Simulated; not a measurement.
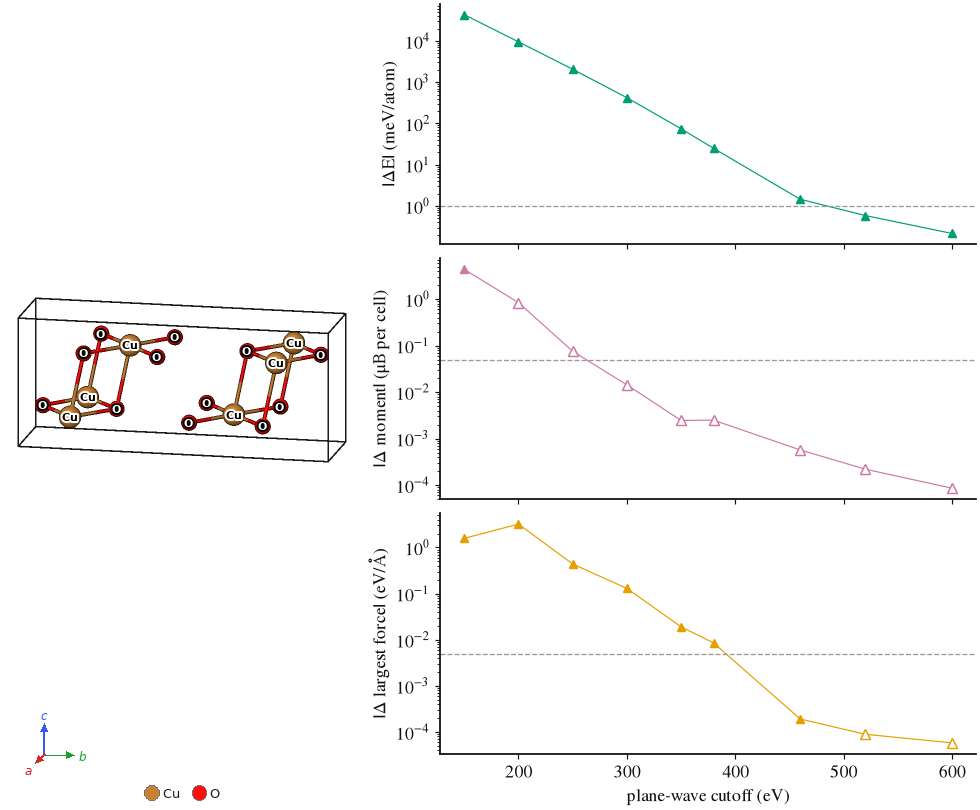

Beside the plot: the structure in its conventional cell.

Convergence test: the plane-wave cutoff (density cutoff scaled with it) is varied and all else is held.
CuO2 (Cmcm, 6 atoms in the cell); the program, DFT PBEsol, scalar-relativistic, plane waves, PAW; 14×14×8 k-mesh, Gaussian smearing of 0.1 eV, collinear spins.
ΔE is the free energy less its value at the largest setting, 700 eV.
Dashed lines or grey bands mark the tolerance: 1 meV/atom, 0.05 μB per cell and 0.005 eV/Å.
On logarithmic panels, open markers lie below the reference value and filled ones above.
The atoms sit off their equilibrium sites.
Values: 150 eV, 200 eV, 250 eV, 300 eV, 350 eV, 380 eV, 460 eV, 520 eV, 600 eV and 700 eV.

> From which setting is the free energy converged to 1 meV/atom?

The free energy is within 1 meV/atom of the largest setting's value from 520 eV on. It is off by 43000 meV/atom at 150 eV, 420 meV/atom at 300 eV and 1.5 meV/atom at 460 eV (always above it). The smaller bases give higher energies, which fall towards the limit as the basis grows.

> How does the absolute moment ∫|m| behave (tolerance 0.05 μB per cell)?

The absolute moment ∫|m| is within 0.05 μB per cell of the largest setting's value from 300 eV on. It is off by 4.3 μB per cell at 150 eV, 0.84 μB per cell at 200 eV and 0.075 μB per cell at 250 eV.

> And the largest force, to 0.005 eV/Å?

The largest force is within 0.005 eV/Å of the largest setting's value from 460 eV on. It is off by 1.6 eV/Å at 150 eV, 3.2 eV/Å at 200 eV, 0.13 eV/Å at 300 eV and 0.0085 eV/Å at 380 eV.

Run times: 10 timed runs behind this (PBEsol single point; inputs of 6 atoms) took 56 s to 4.7 min of wall time each (median 2.2 min), on one thread of Arm Neoverse V1. Launch command: `dft run input.yaml --threads 1 --pin off --max-ram 2560MiB --backend cpu --events-out ev --progress --plain --runs-dir out`. The hosts were shared, and the program was a development build.
